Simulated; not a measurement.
# Two runs on HgTe

System: HgTe (Cmcm, 4 atoms in the cell).
Method of the first run: DFT r2SCAN, scalar-relativistic, plane waves, PAW, no spin polarisation.

The structure derives from a Materials Project entry. Text and figures count atoms from 1; the logs count them from 0 in places.

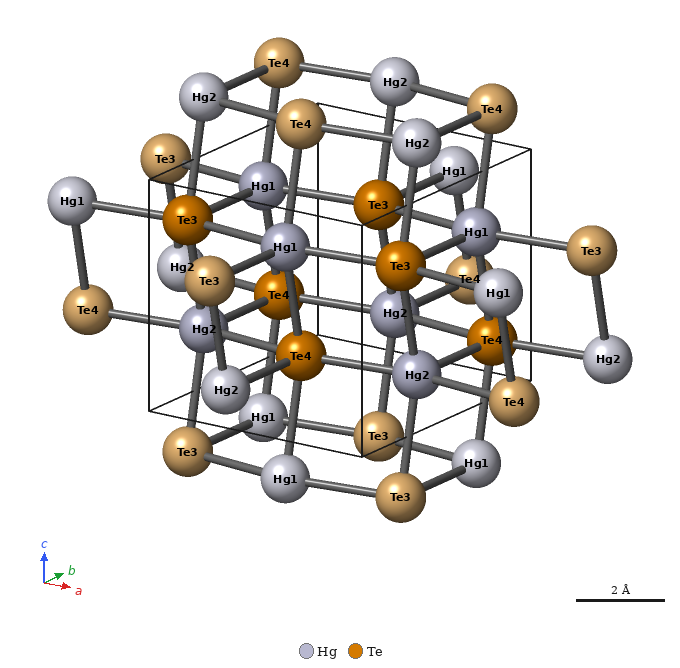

Figure 1. The structure as given in the input (ball-and-stick view of the cell 2 times as large as that of the calculation, set on its symmetry axes, seen at an oblique angle; neighbours outside the cell are drawn fainter; atoms are numbered from 1 in the order of the input). An atom can appear more than once, as a periodic image.

## Input, the first run
```yaml
crystal:
  lattice:
    - [2.9534868717, -3.392142631, 0.0]
    - [2.9534868717, 3.392142631, 0.0]
    - [0.0, 0.0, 5.561957873]
  atoms:
    - { symbol: Hg, position: [0.3235325388, 0.6764674612, 0.75] }
    - { symbol: Hg, position: [0.6764674612, 0.3235325388, 0.25] }
    - { symbol: Te, position: [0.7700436581, 0.2299563419, 0.75] }
    - { symbol: Te, position: [0.2299563419, 0.7700436581, 0.25] }
basis:
  ecutwfc: 500
kpoints:
  mp_grid: { grid: [12, 12, 8] }
hamiltonian:
  xc: r2scan
scf:
  occupations: { method: gaussian, width: 0.15 }
output:
  forces: true
  stress: true
  eigenvalues: true
```

Launched with:
```bash
dft run input.yaml --threads 2 --pin off --max-ram 5120MiB --backend cpu --events-out ev --progress --plain --runs-dir out
```

Hardware: 2 threads of AMD EPYC (Zen 5), 32 GiB of memory available, shared host.

## Output, shortened to warnings, some set-up lines, iterations and results (the first run)
```
Basis set: ecut = 500 eV, 2791 PW (Γ), exchange–correlation on 144×144×180 points (64 copies of the dense FFT grid, shifted against one another)
Symmetry: 8 space group operations
k-points: 215 of 1152
Initial density: superposition of atomic densities (neutral atoms: chi_scale 0, normalization atom), corrected by the library's trained network
[...]
SCF iter   1: F=—  HF=-41645.338449 eV  |F-HF|=—  |Δ(HF+E_count)|=         —  Δρ=6.64e-3  dr2=3.69e-2  dr2_τ=2.18e-2  ethr=1.77e-3  ⟨swp⟩=7.7  Hψ=38444  notcnv=0  defer=71
SCF iter   2: F=—  HF=-41645.351821 eV  |F-HF|=—  |Δ(HF+E_count)|=   1.34e-2  Δρ=4.09e-3  dr2=1.71e-2  dr2_τ=3.25e-3  ethr=5.12e-5  ⟨swp⟩=2.1  Hψ=19134  notcnv=0  defer=258
SCF iter   3: F=—  HF=-41645.346182 eV  |F-HF|=—  |Δ(HF+E_count)|=   5.64e-3  Δρ=5.71e-4  dr2=2.31e-4  dr2_τ=3.51e-5  ethr=2.37e-5  ⟨swp⟩=2.0  Hψ=16255  notcnv=0  defer=258
SCF iter   4: F=—  HF=-41645.346230 eV  |F-HF|=—  |Δ(HF+E_count)|=   4.84e-5  Δρ=9.52e-5  dr2=8.28e-6  dr2_τ=8.74e-7  ethr=3.21e-7  ⟨swp⟩=2.0  Hψ=15940  notcnv=0  defer=258
SCF iter   5: F=—  HF=-41645.346242 eV  |F-HF|=—  |Δ(HF+E_count)|=   1.16e-5  Δρ=2.79e-5  dr2=1.08e-6  dr2_τ=5.30e-8  ethr=1.15e-8  ⟨swp⟩=2.0  Hψ=15035  notcnv=0  defer=258
SCF iter   6: F=-41645.346242 eV  HF=-41645.346242 eV  |F-HF|=2.87e-8  |Δ(HF+E_count)|=   5.14e-8  Δρ=7.58e-6  dr2=7.68e-8  dr2_τ=8.54e-9  ethr=1.39e-10  ⟨swp⟩=9.4  Hψ=50640  …
SCF 1 converged in 6 iterations: F = -41645.346242 eV  dr2 = 7.68e-8
SCF converged after 6 iterations
Free energy (F): -41645.346242 eV
Harris-Foulkes:  -41645.346242 eV  (|F-HF|=2.87e-8)
Internal energy: -41645.331003 eV  (E = F + TS)
E sigma→0 (E₀):  -41645.338623 eV
Entropy (-TS):   -0.015238 eV (-3.810 meV/atom)
Fermi energy:    11.333212 eV
--- Per-component energies (eV) ---
  E_band       = -1410.863298
  E_kinetic    = 1569.823070
  E_local      = -8103.285232  (includes V_loc(G=0)·N_el)
  E_nonlocal   = -472.069401
  E_hartree    = 4024.132151
  E_xc         = -647.290482
  E_vxc        = -803.616151  (∫ρ·V_xc dr)
  E_paw        = -29315.865666  (= ΣΔE_a)
  E_vpaw       = -1703.571187  (= ΣTr[D̂ρ^β])
  E_aug_tail   = 0.000700  (compensation charges beyond the density's cutoff)
  E_vtau       = 53.606439  (kinetic-family band-sum trace: ∫τ·v_τ [+ j·A + Jᵃ·Aᵃ] dr)
  E_ewald      = -8701.048000
  E_core_change = 0.271856  (= ΣΔE_core)
  E_smearing   = -0.015238  (= −TS)
  E_closure    = -0.000000  (closes the sum)
  Σ components = -41645.346242   (vs F -41645.346242, Δ=0.00e0)
--- Forces (eV/Å), atoms counted from 1 ---
  atom   1  Hg    -0.00000000    -0.02212423     0.00000000
  atom   2  Hg     0.00000000     0.02212423    -0.00000000
  atom   3  Te    -0.00000000    -0.28059295    -0.00000000
  atom   4  Te     0.00000000     0.28059295     0.00000000
  max |Σ_I F_I| component: 5.55e-17 eV/Å
--- Stress (GPa, compression-positive) ---
        2.127322       0.000000      -0.000000
        0.000000       2.027331       0.000000
       -0.000000       0.000000       6.803597
  P = ⅓ Tr σ = 3.6528 GPa (36.528 kbar)
```

The second run used a changed input.

## The two runs side by side

| quantity | the first run | the second run |
| --- | --- | --- |
| outcome | converged | converged |
| free energy per atom (eV) | −10411.3366 | −10411.3478 |
| energy per atom, smearing taken to zero (eV) | −10411.3347 | −10411.3455 |
| gap on the mesh (eV) | 0.00 | 0.00 |
| pressure (GPa) | 3.65 | −2.17 |
| volume per atom (Å³) | 27.86 | 30.79 |
| largest force (eV/Å) | 0.281 | 0.161 |
| SCF iterations | 6 | 6 |
| irreducible k-points | 215 | 215 |
| plane waves at Γ | 2791 | 3149 |
| wall time (shared host) | 16 s | 17 s |

What was changed in the input?

The change (lines with − go, lines with + come):
```diff
-    - [0.0, 0.0, 5.561957873]
+    - [0.0, 0.0, 6.1474271228]
```

With the same functional and potentials, the second run lies 11.2 meV per atom lower. The pressure goes from 3.65 to −2.17 GPa. The largest force goes from 0.281 to 0.161 eV/Å. The volume per atom goes from 27.86 to 30.79 Å³. The number of SCF iterations is the same. The plane waves at Γ go from 2791 to 3149.

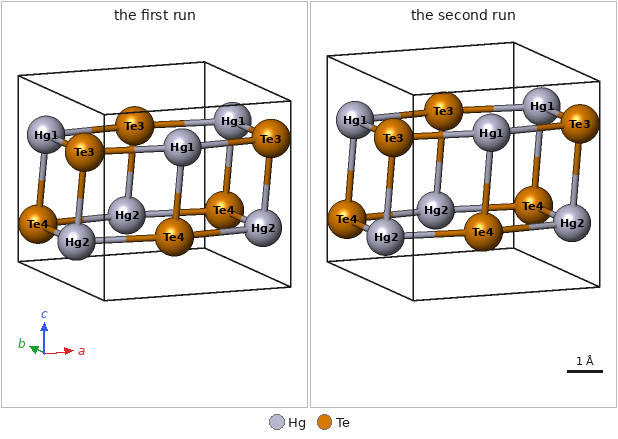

Figure 2. The two input geometries at one scale (ball-and-stick view of the cell 2 times as large as that of the calculation, set on its symmetry axes, seen slightly off an axis). The atoms keep their places relative to the cell (all moves are under 0.005 Å). Cell: a stays at 5.907 Å, b stays at 6.784 Å, c 5.562 → 6.147 Å (+10.5 %). Volume +10.5 %. Among the contacts that change: Hg1–Te4 2.853 → 3.139 Å.

## Output, shortened to warnings, some set-up lines, iterations and results (the second run)
```
Basis set: ecut = 500 eV, 3149 PW (Γ), exchange–correlation on 144×144×180 points (64 copies of the dense FFT grid, shifted against one another)
Symmetry: 8 space group operations
k-points: 215 of 1152
Initial density: superposition of atomic densities (neutral atoms: chi_scale 0, normalization atom), corrected by the library's trained network
[...]
SCF iter   1: F=—  HF=-41645.385605 eV  |F-HF|=—  |Δ(HF+E_count)|=         —  Δρ=6.42e-3  dr2=3.13e-2  dr2_τ=2.49e-2  ethr=1.77e-3  ⟨swp⟩=7.7  Hψ=37760  notcnv=0  defer=74
SCF iter   2: F=—  HF=-41645.396132 eV  |F-HF|=—  |Δ(HF+E_count)|=   1.05e-2  Δρ=3.72e-3  dr2=1.55e-2  dr2_τ=2.63e-3  ethr=4.35e-5  ⟨swp⟩=2.0  Hψ=18956  notcnv=0  defer=101
SCF iter   3: F=—  HF=-41645.390992 eV  |F-HF|=—  |Δ(HF+E_count)|=   5.14e-3  Δρ=5.67e-4  dr2=2.40e-4  dr2_τ=5.49e-5  ethr=2.15e-5  ⟨swp⟩=2.0  Hψ=16103  notcnv=0  defer=101
SCF iter   4: F=—  HF=-41645.391031 eV  |F-HF|=—  |Δ(HF+E_count)|=   3.95e-5  Δρ=7.93e-5  dr2=7.12e-6  dr2_τ=1.40e-6  ethr=3.33e-7  ⟨swp⟩=2.0  Hψ=16268  notcnv=0  defer=101
SCF iter   5: F=—  HF=-41645.391042 eV  |F-HF|=—  |Δ(HF+E_count)|=   1.08e-5  Δρ=2.72e-5  dr2=1.33e-6  dr2_τ=1.84e-7  ethr=9.88e-9  ⟨swp⟩=2.0  Hψ=15485  notcnv=0  defer=101
SCF iter   6: F=-41645.391042 eV  HF=-41645.391042 eV  |F-HF|=1.90e-9  |Δ(HF+E_count)|=   1.46e-7  Δρ=6.68e-6  dr2=5.30e-8  dr2_τ=7.00e-9  ethr=1.39e-10  ⟨swp⟩=8.8  Hψ=48928  …
SCF 1 converged in 6 iterations: F = -41645.391042 eV  dr2 = 5.30e-8
SCF converged after 6 iterations
Free energy (F): -41645.391042 eV
Harris-Foulkes:  -41645.391042 eV  (|F-HF|=1.90e-9)
Internal energy: -41645.373089 eV  (E = F + TS)
E sigma→0 (E₀):  -41645.382066 eV
Entropy (-TS):   -0.017953 eV (-4.488 meV/atom)
Fermi energy:    9.523903 eV
--- Per-component energies (eV) ---
  E_band       = -1512.749037
  E_kinetic    = 1564.088996
  E_local      = -8506.575798  (includes V_loc(G=0)·N_el)
  E_nonlocal   = -471.333835
  E_hartree    = 4175.375234
  E_xc         = -644.027557
  E_vxc        = -799.098311  (∫ρ·V_xc dr)
  E_paw        = -29316.181240  (= ΣΔE_a)
  E_vpaw       = -1704.130894  (= ΣTr[D̂ρ^β])
  E_aug_tail   = 0.000689  (compensation charges beyond the density's cutoff)
  E_vtau       = 53.563030  (kinetic-family band-sum trace: ∫τ·v_τ [+ j·A + Jᵃ·Aᵃ] dr)
  E_ewald      = -8446.991432
  E_core_change = 0.271856  (= ΣΔE_core)
  E_smearing   = -0.017953  (= −TS)
  E_closure    = -0.000000  (closes the sum)
  Σ components = -41645.391042   (vs F -41645.391042, Δ=0.00e0)
--- Forces (eV/Å), atoms counted from 1 ---
  atom   1  Hg     0.00000000    -0.04252150     0.00000000
  atom   2  Hg     0.00000000     0.04252150     0.00000000
  atom   3  Te     0.00000000     0.16132631     0.00000000
  atom   4  Te     0.00000000    -0.16132631     0.00000000
  max |Σ_I F_I| component: 2.78e-17 eV/Å
--- Stress (GPa, compression-positive) ---
       -1.729514       0.000000       0.000000
        0.000000      -1.514512       0.000000
        0.000000       0.000000      -3.255276
  P = ⅓ Tr σ = -2.1664 GPa (-21.664 kbar)
```

For both runs: Spin–orbit coupling is left out, which matters for Hg.
